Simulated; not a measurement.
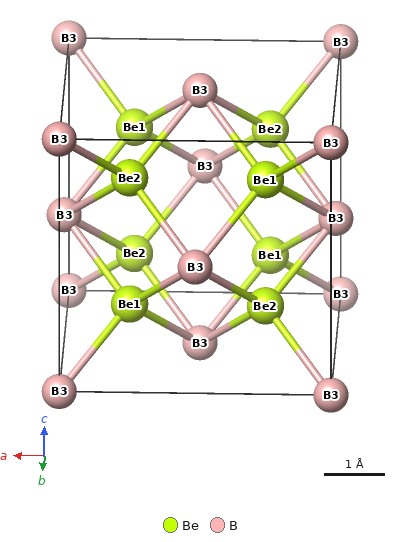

The structure of run 1 (ball-and-stick view of the cell 4 times as large as that of the calculation, set on its symmetry axes, seen at an oblique angle; atoms are numbered from 1 in the order of the input).

## Be₂B: a failed or faulty run and its cure

System: Be₂B (Fm-3m, 3 atoms in the cell).
Method of run 1: DFT, PBE, plane waves, PAW.

The structure derives from an entry of the Crystallography Open Database. Text and figures count atoms from 1; the logs count them from 0 in places.

### Input, run 1
```yaml
crystal:
  lattice:
    - [0.0, 2.2830935659, 2.2830935659]
    - [2.2830935659, 0.0, 2.2830935659]
    - [2.2830935659, 2.2830935659, 0.0]
  atoms:
    - { symbol: Be, position: [0.25, 0.25, 0.25] }
    - { symbol: Be, position: [0.75, 0.75, 0.75] }
    - { symbol: B, position: [0.0, 0.0, 0.0] }
basis:
  ecutwfc: 420
kpoints:
  mp_grid: { grid: [16, 16, 16] }
hamiltonian:
  xc: pbe
scf:
  occupations: { method: gaussian, width: 0.1 }
  NELM: 60
  max_iter: 60
output:
  forces: true
  eigenvalues: true
  stress: true
relax:
  adjacent_minimum: "off"
  f_tol: 0.005
  max_steps: 80
  cell: { stress_tol: 0.05 }
```

Launched with:
```bash
dft run input.yaml --threads 1 --pin off --max-ram 3072MiB --backend cpu --events-out ev --progress --plain --runs-dir out
```

Hardware: 1 CPU thread, shared host.

### Output (run 1)
```
Error: YAML parse error: error: line 18 column 3: unknown field `NELM`, expected one of max_iter, algorithm, n_extra_bands, self_checks, convergence, lower_state_search, omitted_lower_state_checks, lower_solution_reach, mixing, occupations, eigensolver, initial_density, exx
  --> <input>:18:3
   |
16 | scf:
17 |   occupations: { method: gaussian, width: 0.1 }
18 |   NELM: 60
   |   ^ unknown field `NELM`, expected one of max_iter, algorithm, n_extra_bands, self_checks, convergence, lower_state_search, omitted_lower_state_checks, lower_solution_reach, mixing, occupations, eigensolver, initial_density, exx
19 |   max_iter: 60
20 | output:
   |
```

> What went wrong, and how is the input to be mended?

The input was spoiled on purpose: a keyword of another program (`scf.NELM`). The program refused the input: “YAML parse error: error: line 18 column 3: unknown field `NELM`, expected one of max_iter, algorithm, n_extra_bands, self_checks, convergence, lower_state_search, omitted_lower_state_checks, lower_solution_reach, mixing, occupations, eigensolver, initial_density, exx --> <input>:18:3 | 16 | scf: 17 | occupations: { …”

A run of the same system that converges differs from this input as follows (lines with − go, lines with + come):
```diff
-  NELM: 60
-  max_iter: 60
```

### Output, shortened to warnings, some set-up lines, iterations and results (run 2)
```
Basis set: ecut = 420 eV, 459 PW (Γ), exchange–correlation on 48×48×48 points (8 copies of the dense FFT grid, shifted against one another)
Symmetry: 48 space group operations
k-points: 145 of 4096
Initial density: superposition of atomic densities (neutral atoms: chi_scale 0, normalization atom), corrected by the library's trained network
[...]
SCF iter   1: F=—  HF=-341.320083 eV  |F-HF|=—  |Δ(HF+E_count)|=         —  Δρ=2.48e-3  dr2=1.94e-3  ethr=1.77e-3  ⟨swp⟩=5.1  Hψ=8818  notcnv=0
SCF iter   2: F=—  HF=-341.319553 eV  |F-HF|=—  |Δ(HF+E_count)|=   5.31e-4  Δρ=4.28e-4  dr2=3.28e-5  ethr=2.77e-5  ⟨swp⟩=1.3  Hψ=2427  notcnv=0
SCF iter   3: F=—  HF=-341.319548 eV  |F-HF|=—  |Δ(HF+E_count)|=   4.93e-6  Δρ=1.70e-4  dr2=3.94e-6  ethr=4.69e-7  ⟨swp⟩=1.6  Hψ=1278  notcnv=0
SCF iter   4: F=-341.319547 eV  HF=-341.319547 eV  |F-HF|=6.69e-9  |Δ(HF+E_count)|=   1.49e-7  Δρ=7.54e-6  dr2=4.66e-9  ethr=5.63e-8  ⟨swp⟩=2.0  Hψ=1588  notcnv=0
SCF iter   5: F=-341.319547 eV  HF=-341.319547 eV  |F-HF|=4.52e-11  |Δ(HF+E_count)|=   7.19e-9  Δρ=4.53e-7  dr2=3.15e-11  ethr=6.66e-11  ⟨swp⟩=2.1  Hψ=1569  notcnv=0
[... 13 lines ...]
SCF iter   2: F=—  HF=-341.319582 eV  |F-HF|=—  |Δ(HF+E_count)|=   9.47e-6  Δρ=4.47e-6  dr2=3.81e-9  ethr=2.72e-10  ⟨swp⟩=2.0  Hψ=1651  notcnv=0
SCF iter   3: F=—  HF=-341.319582 eV  |F-HF|=—  |Δ(HF+E_count)|=  8.68e-10  Δρ=5.41e-7  dr2=6.46e-11  ethr=5.44e-11  ⟨swp⟩=2.0  Hψ=1622  notcnv=0
SCF iter   4: F=-341.319582 eV  HF=-341.319582 eV  |F-HF|=2.84e-12  |Δ(HF+E_count)|=  7.62e-12  Δρ=1.45e-7  dr2=6.25e-12  ethr=1.00e-12  ⟨swp⟩=5.0  Hψ=3712  notcnv=0
SCF 4 converged in 4 iterations: F = -341.319582 eV  dr2 = 6.25e-12
relax step   4: F+E_penalty+E_count = -341.31958187 eV  Δ(F+E_penalty+E_count) = -2.752e-5 eV  max|allowed force component| = 5.860e-17 eV/Å  Δτ_max = 0.0000 Å  P = +0.000 …
basis re-selected at this cell: Δ(F+E_penalty+E_count) = -2.752e-5 eV, ΔP = +0.001 GPa vs the last step (what re-selecting the basis moved, of the pressure what is left beyond the Pulay correction that the steps carried, after the strain that the cell walked since its last selection, with what the …
SCF converged after 4 iterations
Free energy (F): -341.319582 eV
Harris-Foulkes:  -341.319582 eV  (|F-HF|=2.84e-12)
Internal energy: -341.315557 eV  (E = F + TS)
E sigma→0 (E₀):  -341.317569 eV
Entropy (-TS):   -0.004025 eV (-1.342 meV/atom)
Fermi energy:    6.873209 eV
--- Per-component energies (eV) ---
  E_band       = 17.447743
  E_kinetic    = 89.630096
  E_local      = -23.591003  (includes V_loc(G=0)·N_el)
  E_nonlocal   = 21.121252
  E_hartree    = 7.610558
  E_xc         = -71.364262
  E_vxc        = -79.328801  (∫ρ·V_xc dr)
  E_paw        = -197.835021  (= ΣΔE_a)
  E_vpaw       = -5.604927  (= ΣTr[D̂ρ^β])
  E_aug_tail   = -0.000003  (compensation charges beyond the density's cutoff)
  E_ewald      = -166.887174
  E_smearing   = -0.004025  (= −TS)
  E_closure    = -0.000000  (closes the sum)
  Σ components = -341.319582   (vs F -341.319582, Δ=0.00e0)
--- Forces (eV/Å), atoms counted from 1 ---
  atom   1  Be    -0.00000000    -0.00000000    -0.00000000
  atom   2  Be     0.00000000     0.00000000    -0.00000000
  atom   3  B     -0.00000000     0.00000000    -0.00000000
  max |Σ_I F_I| component: 4.39e-17 eV/Å
--- Stress (GPa, compression-positive) ---
        0.000175      -0.000000      -0.000000
       -0.000000       0.000175      -0.000000
       -0.000000      -0.000000       0.000175
  P = ⅓ Tr σ = 0.0002 GPa (0.002 kbar)
--- Relaxed structure (3 steps of the walk, 3 accepted, 1 SCFs on fresh bases) ---
  F+E_penalty+E_count = -341.31958187 eV   max|allowed force component| = 5.860e-17 eV/Å   (the final SCF, on the basis selected at the relaxed cell)
  cell:  # Å, volume = 23.8457 Å³
    - [-2.2431579222942696e-34, 2.284511977224243, 2.284511977224243]
    - [2.284511977224243, -3.948913325494083e-34, 2.284511977224243]
    - [2.284511977224243, 2.284511977224243, -1.3932657902448833e-36]
  atoms:
    - { symbol: Be, position: [0.25, 0.25, 0.25] }
    - { symbol: Be, position: [0.7499999999999999, 0.7499999999999999, 0.7499999999999999] }
[...]
```

### The two runs side by side

| quantity | run 1 | run 2 |
| --- | --- | --- |
| outcome | refused | converged |
| free energy per atom (eV) | – | −113.7732 |
| gap on the mesh (eV) | – | 0.00 |
| pressure (GPa) | – | 0.00 |
| volume per atom (Å³) | – | 7.95 |
| largest force (eV/Å) | – | 0.000 |
| SCF iterations | – | 15 |
| irreducible k-points | – | 145 |
